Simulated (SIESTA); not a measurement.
## Energy of TiNi along an even scaling of the cell

System: TiNi (4 atoms in the cell).
Method: Kohn-Sham DFT of a periodic cell, PBEsol, PseudoDojo 0.4 standard, converted to PSML, spin-polarised (SIESTA 5.4.2).

The 5 runs differ only in the geometry, by an even scaling of the cell at fixed fractional positions. The structure derives from a Materials Project entry.

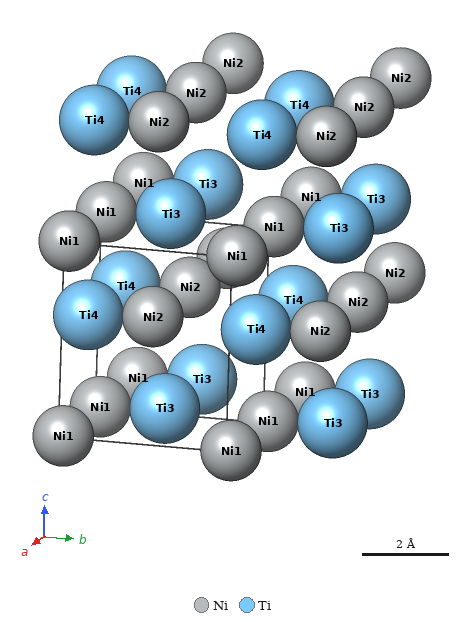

Figure 1. The structure of run 3 (spheres-only view of the cell of the calculation, repeated 2 × 2 × 2, seen slightly off an axis; atoms are numbered from 1 in the order of the input). An atom can appear more than once, as a periodic image.

## Input of run 3
```
SystemName                      TiNi
SystemLabel                     TiNi
NumberOfSpecies                 2
NumberOfAtoms                   4
%block ChemicalSpeciesLabel
  1  28 Ni
  2  22 Ti
%endblock ChemicalSpeciesLabel

LatticeConstant                 1.0 Ang
%block LatticeVectors
     2.7810942526     0.0000000000     0.0000000000
    -0.0013002145     4.1430951935     0.0000000000
    -0.4488262979    -0.0090041527     4.6178604560
%endblock LatticeVectors
AtomicCoordinatesFormat         Fractional
%block AtomicCoordinatesAndAtomicSpecies
     0.0209590000     0.2494600000     0.1780470000  1  Ni
     0.9790410000     0.7505400000     0.8219530000  1  Ni
     0.5646080000     0.7495530000     0.2883220000  2  Ti
     0.4353920000     0.2504470000     0.7116780000  2  Ti
%endblock AtomicCoordinatesAndAtomicSpecies

%block kgrid.MonkhorstPack
   10   0   0  0.0
    0   7   0  0.0
    0   0   6  0.0
%endblock kgrid.MonkhorstPack
XC.Functional                   GGA
XC.Authors                      PBEsol
PAO.BasisSize                   DZP
PAO.EnergyShift                 0.003 Ry
Mesh.Cutoff                     800 Ry
Spin                            polarized
%block DM.InitSpin
    1   1.000
    2   1.000
    3   1.000
    4   1.000
%endblock DM.InitSpin
OccupationFunction              FD
ElectronicTemperature           0.05 eV
MaxSCFIterations                200
SCF.MustConverge                false
SCF.Mixer.Method                Pulay
SCF.Mixer.Weight                0.1
SCF.Mixer.History               10
SCF.DM.Tolerance                5.0e-05
SCF.H.Tolerance                 1.0e-03 eV
WriteForces                     true
Charge.Mulliken                 end
%block PAO.Basis
  Ni 5
  n=3 0 2
    2.437 0.000
  n=4 0 2
    7.067 0.000
  n=3 1 2
    2.721 0.000
  n=4 1 1
    7.067
  n=3 2 2
    4.466 0.000
  Ti 5
  n=3 0 2
    3.151 0.000
  n=4 0 2
    8.703 0.000
  n=3 1 2
    3.568 0.000
  n=4 1 1
    8.703
  n=3 2 2
    6.267 0.000
%endblock PAO.Basis
```

Command:
```bash
siesta < TiNi.fdf > TiNi.out 2>&1
```

Lattice vectors (Å) and fractional positions of run 3:
```
   2.781094    0.000000    0.000000
  -0.001300    4.143095    0.000000
  -0.448826   -0.009004    4.617860
Ni  0.020959  0.249460  0.178047
Ni  0.979041  0.750540  0.821953
Ti  0.564608  0.749553  0.288322
Ti  0.435392  0.250447  0.711678
```

Run 2 differs from it as follows:
```diff
-     2.7810942526     0.0000000000     0.0000000000
-    -0.0013002145     4.1430951935     0.0000000000
-    -0.4488262979    -0.0090041527     4.6178604560
+     2.7620450640     0.0000000000     0.0000000000
+    -0.0012913086     4.1147169385     0.0000000000
+    -0.4457520487    -0.0089424785     4.5862302821
```

## Results, with one run withheld

```tsv
run	volume per atom (Å³)	free energy per atom, from the lowest run given (meV)	pressure (GPa)
1	12.759	0.00	3.28
2	13.031	?	?
3	13.302	2.79	−4.38
4	13.574	12.78	−7.42
5	13.845	27.98	−10.49
```

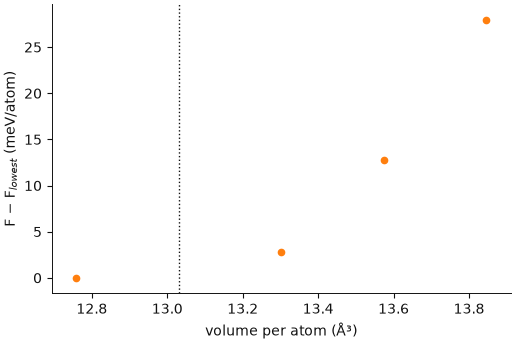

Figure 2. Free energy per atom of the runs given; the dotted line marks run 2.

What should run 2 give?

A quadratic polynomial in V^(−2/3) (the Birch–Murnaghan form), fitted to the 4 runs given, misses them by at most 0.07 meV per atom. With x = V^(−2/3) − 0.17761 Å⁻², it reads F = 4.4372 − 3555.1 x + 4.9788e+05 x² (meV per atom). At run 2 it gives −1.73 meV per atom, and the run itself gives −1.86. The slope of the fit gives a pressure −dF/dV of −0.88 GPa there, and the run prints −0.96 GPa. The two needn't agree exactly: the fit is approximate, and the printed stress carries an error of its own. The fit has its minimum at 12.967 Å³ per atom, where V d²F/dV² gives 180 GPa. Cell shape and fractional positions are held, so this is the stiffness under even scaling; the relaxed bulk modulus wasn't computed.

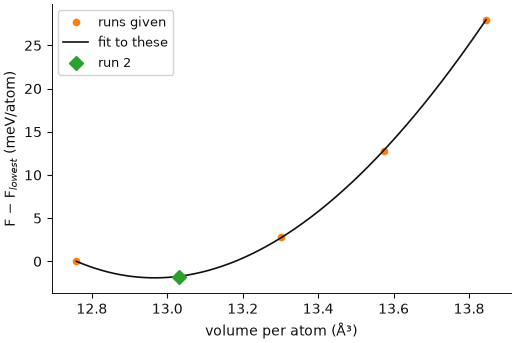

Figure 3. The fit and the withheld run.

## Some lines of the output (run 2)
```
[...]
outcell: Cell volume (Ang**3)        :     52.1227
stepf: Fermi-Dirac step function
siesta: Etot    =    -12329.672594
siesta: FreeEng =    -12329.706539
        iscf     Eharris(eV)        E_KS(eV)     FreeEng(eV)     dDmax    Ef(eV) dHmax(eV)
siesta: E_KS(eV) =           -12351.7340
siesta: E_KS - E_eggbox =    -12351.7340
siesta: Etot    =    -12351.734034
siesta: FreeEng =    -12351.767751
siesta:         Fermi =      -6.583677
siesta: Cell volume =         52.122661 Ang**3
    Orbital volume contribution        =           4.494061 eV
```

Notes: Points of doubt noted for this run: mulliken charges of long orbitals. With a small basis of atomic orbitals these values can differ much from converged plane-wave results.

Cost: 5 timed runs behind this (PBEsol single point; inputs of 4 atoms) took 5.9 to 7 min of wall time each (median 6.6 min), on one thread of Arm Neoverse V2. Launch command of the longest: `siesta TiNi.fdf > TiNi.out 2>&1`. The hosts were shared, so the times are rough.
